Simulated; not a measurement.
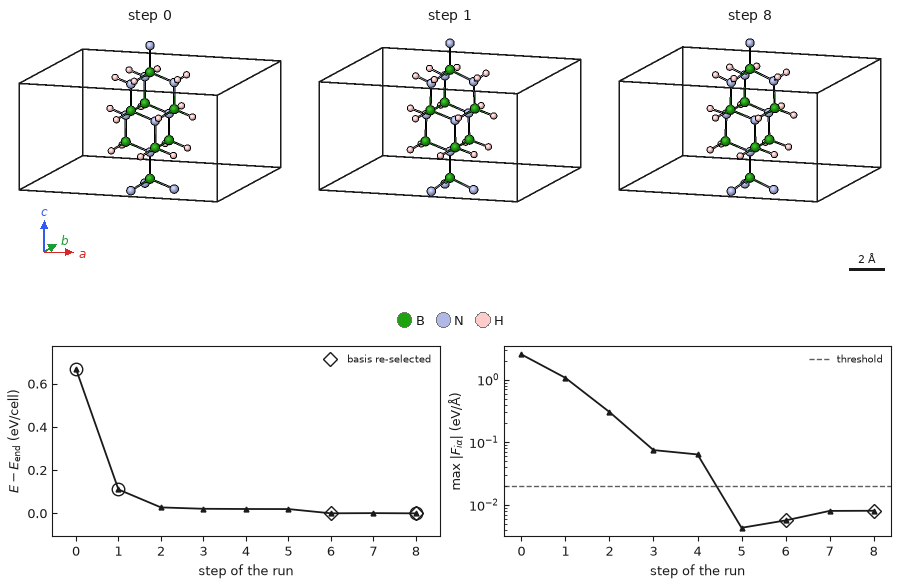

Frames of a relaxation of a wire of composition B7H18N7, marked on the history of the run. The picture is a ball-and-stick view of the cell of the calculation, with the vacuum cut short, seen slightly off an axis.

Case: wire along [1 1 1], 14 atoms a period, capped with H.

Computed with an electronic-structure code, DFT PBE, scalar-relativistic, plane waves, PAW.

The input:
```yaml
crystal:
  lattice:
    - [14.0, 0.0, 0.0]
    - [0.0, 13.8, 0.0]
    - [0.0, 0.0, 6.2781594097]
  atoms:
    - { symbol: B, position: [0.4942758022, 0.5, 0.0] }
    - { symbol: "N", position: [0.4942758022, 0.5, 0.25] }
    - { symbol: B, position: [0.3885774905, 0.5, 0.3333333333] }
    - { symbol: B, position: [0.599974114, 0.5, 0.6666666667] }
    - { symbol: "N", position: [0.3885774905, 0.5, 0.5833333333] }
    - { symbol: "N", position: [0.599974114, 0.5, 0.9166666667] }
    - { symbol: B, position: [0.5471249581, 0.4071359476, 0.3333333333] }
    - { symbol: B, position: [0.4414266464, 0.5928640524, 0.6666666667] }
    - { symbol: "N", position: [0.5471249581, 0.4071359476, 0.5833333333] }
    - { symbol: "N", position: [0.4414266464, 0.5928640524, 0.9166666667] }
    - { symbol: B, position: [0.5471249581, 0.5928640524, 0.3333333333] }
    - { symbol: B, position: [0.4414266464, 0.4071359476, 0.6666666667] }
    - { symbol: "N", position: [0.5471249581, 0.5928640524, 0.5833333333] }
    - { symbol: "N", position: [0.4414266464, 0.4071359476, 0.9166666667] }
    - { symbol: H, position: [0.3485081063, 0.4295919615, 0.2701513335] }
    - { symbol: H, position: [0.3485081063, 0.5704080385, 0.2701513335] }
    - { symbol: H, position: [0.6801128825, 0.5, 0.6034846669] }
    - { symbol: H, position: [0.3198871175, 0.5, 0.6374893332] }
    - { symbol: H, position: [0.6343193005, 0.5603497473, 0.9708226665] }
    - { symbol: H, position: [0.6343193005, 0.4396502527, 0.9708226665] }
    - { symbol: H, position: [0.5070555738, 0.3367279091, 0.2701513335] }
    - { symbol: H, position: [0.6272637266, 0.4071359476, 0.2701513335] }
    - { symbol: H, position: [0.4013572621, 0.6632720909, 0.6034846669] }
    - { symbol: H, position: [0.5814701446, 0.3467862003, 0.6374893332] }
    - { symbol: H, position: [0.4757718329, 0.6532137997, 0.9708226665] }
    - { symbol: H, position: [0.3727362734, 0.5928640524, 0.9708226665] }
    - { symbol: H, position: [0.5070555738, 0.6632720909, 0.2701513335] }
    - { symbol: H, position: [0.6272637266, 0.5928640524, 0.2701513335] }
    - { symbol: H, position: [0.4013572621, 0.3367279091, 0.6034846669] }
    - { symbol: H, position: [0.5814701446, 0.6532137997, 0.6374893332] }
    - { symbol: H, position: [0.4757718329, 0.3467862003, 0.9708226665] }
    - { symbol: H, position: [0.3727362734, 0.4071359476, 0.9708226665] }
basis:
  ecutwfc: 420
kpoints:
  mp_grid: { grid: [1, 1, 6] }
hamiltonian:
  xc: pbe
scf:
  occupations: { method: gaussian, width: 0.05 }
output:
  forces: true
  stress: true
  eigenvalues: true
  populations: true
  write_density: true
  write_potential: true
  elf: true
  volumetric_format: npy
relax:
  adjacent_minimum: "off"
  f_tol: 0.02
  max_steps: 45
  cell: { fix: [a, b, alpha, beta, gamma], stress_tol: 0.03 }
```

Launched with:
```bash
dft run input.yaml --threads 4 --pin off --max-ram 11264MiB --backend cpu --events-out ev --progress --plain --runs-dir out
```

What happens along the run?

The largest moves relative to the centre of the atoms, 0.088 Å, are those of H18, H24 and H30. By element the largest moves are H 0.088 Å, B 0.061 Å, N 0.039 Å. Along the periodic axis the drawn cell goes c 6.278 → 6.407 Å (+2.0 %). Some distances before and after: B1–N2 1.570 → 1.530 Å, B11–H27 1.190 → 1.227 Å, B11–N13 1.570 → 1.601 Å, B12–H29 1.190 → 1.212 Å. Among the angles between lasting bonds that change: H25–N10–H26 109.5° → 101.8°, B1–N10–B8 109.5° → 115.4°, B3–N5–H18 109.5° → 103.8°. After 6 accepted moves (8 points after the start) the energy has fallen by 0.669 eV per cell of the calculation. Largest force component: 2.5 eV/Å at the start, 0.0081 eV/Å at the end. At 2 points the geometry stayed and the basis and grid were re-selected for the new cell (energy shift of 19.7 meV per cell of the calculation at most each time). Cost: 2.7 min on 4 threads of Arm Neoverse V1 (shared host), peak memory 1.8 GiB. Energy changes below include the shifts from bases selected anew. From step 0 to 1: H atoms move most (0.07 Å), energy −0.559 eV per cell of the calculation. From step 1 to 8: H atoms move most (0.04 Å), energy −0.111 eV per cell of the calculation.

| step | E − E(0), meV/atom | largest force component, eV/Å | note |
| --- | --- | --- | --- |
| 0 | 0.00 | 2.5318 |  |
| 1 | -17.46 | 1.0692 |  |
| 2 | -20.05 | 0.3048 |  |
| 3 | -20.25 | 0.0752 |  |
| 4 | -20.29 | 0.0641 |  |
| 5 | -20.29 | 0.0043 |  |
| 6 | -20.91 | 0.0057 | same geometry, new basis |
| 7 | -20.88 | 0.0080 |  |
| 8 | -20.92 | 0.0081 | same geometry, new basis |
